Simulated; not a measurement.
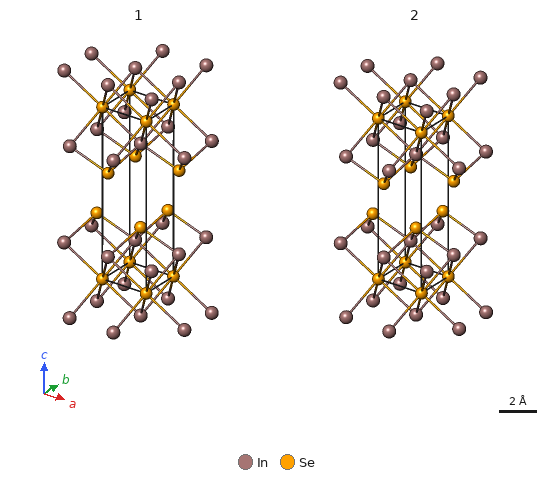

Two geometries of crystalline In2Se3 (set up in P-1), drawn at one scale. One is the start of a relaxation, the other its converged end. The picture is a ball-and-stick view of the cell of the calculation, reduced to other axes, seen slightly off an axis. Lengths and directions refer to the drawn axes.

Theory: DFT LDA, scalar-relativistic, plane waves, PAW. Settings: plane-wave cutoff 420 eV; k-point mesh 10 × 10 × 4; occupations gaussian; smearing width 0.02 eV; no spin polarisation; cell and atoms relaxed; force threshold 0.01 eV/Å; at most 60 steps.

Q: Which one is relaxed?

A: Structure 2 is the relaxed one. Case: relaxed functional: LDA. After 5 accepted moves (6 points after the start) the energy has fallen by 88.0 meV per cell of the calculation. Largest force component: 0.15 eV/Å at the start, 0.0053 eV/Å at the end. The pressure goes from −2.73 to 0.00 GPa. At 1 point the geometry stayed and the basis and grid were re-selected for the new cell (energy shift of 2.2 meV per cell of the calculation at most each time). The largest moves relative to the cell, 0.18 Å, are those of Se atoms. By element the largest moves are Se 0.18 Å, In 0.08 Å. The drawn cell changes as follows: a 3.975 → 3.915 Å (−1.5 %), b 3.977 → 3.915 Å (−1.6 %), c 9.864 → 9.217 Å (−6.6 %); the volume changes by −9.4 %. Among the contacts that change: In–Se 2.958 → 2.906 Å, In–Se 2.649 → 2.624 Å. Within 0.06 Å the space group is P-3m1 at the start and P-3m1 at the end; at a tighter tolerance it can be lower. The run took 14 min on 1 thread of Intel(R) Xeon(R) Processor @ 2.50GHz (Skylake/Cascade Lake) (shared host), peak memory 1 GiB.

Limits of the set-up: without a dispersion correction the spacing of layers or molecules that only dispersion holds together is unreliable.
